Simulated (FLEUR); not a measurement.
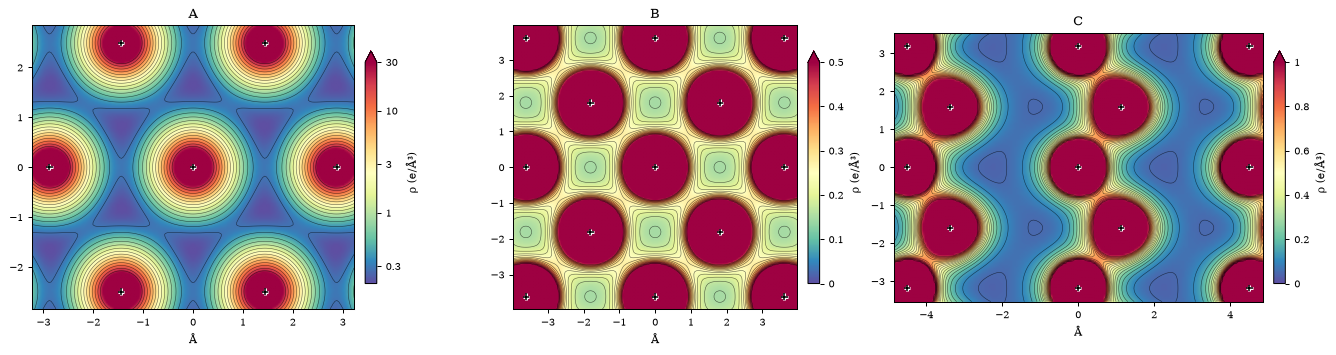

The total electron density of 3 systems, each on a plane through atoms (crosses mark nuclei in the plane).

These are results of Kohn-Sham DFT of a periodic cell, PBEsol, all-electron (FLEUR), not measurements.

System 1: Au, the (111) plane of the conventional cell. Space group Fm-3m.

```
Au
1.0
     4.07000    0.00000    0.00000
     0.00000    4.07000    0.00000
     0.00000    0.00000    4.07000
Au
4
Direct
  0.00000 0.00000 0.00000
  0.50000 0.50000 0.00000
  0.50000 0.00000 0.50000
  0.00000 0.50000 0.50000
```

System 2: GaN, the (110) plane of the conventional cell. Space group F-43m; a cell that goes back to a database of computed crystals (as listed there, or changed since), not necessarily the ambient phase.

```
Ga N
1.0
     4.50700    0.00000    0.00000
     0.00000    0.00000   -4.50700
     0.00000    4.50700    0.00000
Ga N
4 4
Direct
  0.50000 0.50000 0.00000
  0.00000 0.50000 0.50000
  0.00000 0.00000 0.00000
  0.50000 0.00000 0.50000
  0.25000 0.75000 0.25000
  0.75000 0.75000 0.75000
  0.75000 0.25000 0.25000
  0.25000 0.25000 0.75000
```

System 3: Cu, the (010) plane of the conventional cell. Space group Fm-3m.

```
Cu
1.0
     3.61500    0.00000    0.00000
     0.00000    3.61500    0.00000
     0.00000    0.00000    3.61500
Cu
4
Direct
  0.00000 0.00000 0.00000
  0.50000 0.50000 0.00000
  0.50000 0.00000 0.50000
  0.00000 0.50000 0.50000
```

**Which map belongs to which system?**

Panel A is system 1, Au: the plane holds Au. Au–Au (2.88 Å): ρ at the midpoint is about 0.29 e/Å³. Panel B is system 3, Cu: the plane holds Cu. Cu–Cu (2.56 Å): ρ is about 0.27 e/Å³ halfway. Panel C is system 2, GaN: the plane holds Ga and N. Ga–N (1.95 Å): ρ is about 0.74 e/Å³ halfway.

Time and hardware: 3 timed runs behind this (PBEsol single point) needed 17 s to 1.7 min of wall time each, on one thread of various AMD EPYC and Intel Xeon processors. Launch command: `inpgen -f crystal.txt -profile fastHighL; fleur_MPI`. The hosts were shared with other jobs.
